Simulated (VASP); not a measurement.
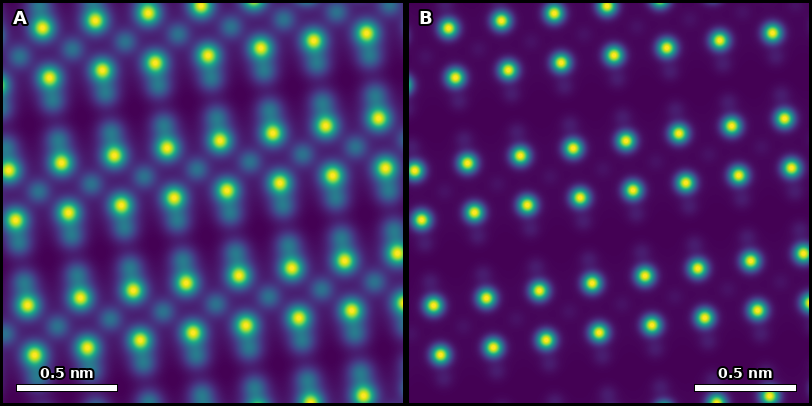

Two simulated images of the same area of BiClO (P4/nmm, No. 129) along [110], with a probe of 0.75 Å. One is incoherent Z contrast (Z^1.7 per atom), the other the projected potential of neutral atoms blurred by the probe (iDPC-like, thin sample). Brightness is counted from the darkest point of the image. Structure used: the end point of a relaxation with VASP Kohn-Sham DFT of a periodic cell, RPBE with D3(BJ), VASP PAW PBE potentials, recommended in VASP 6.6.1.

Which panel is which, and how can one tell?

Answer. B is the Z-contrast image and A the potential image. The columns of 2 O per repeat reach about 4 % of the brightest peak (1 Bi) in B but about 37 % in A, mainly since the potential grows much more slowly with atomic number. The O columns show clearly in A alone.

The RPBE+D3(BJ) cell relaxation behind this (6 atoms in its input) took 12 min on one MPI rank of AMD EPYC 9R14 (Zen 4). Command: `mpirun -np 1 vasp_std > vasp.out`. The host was shared with other jobs.
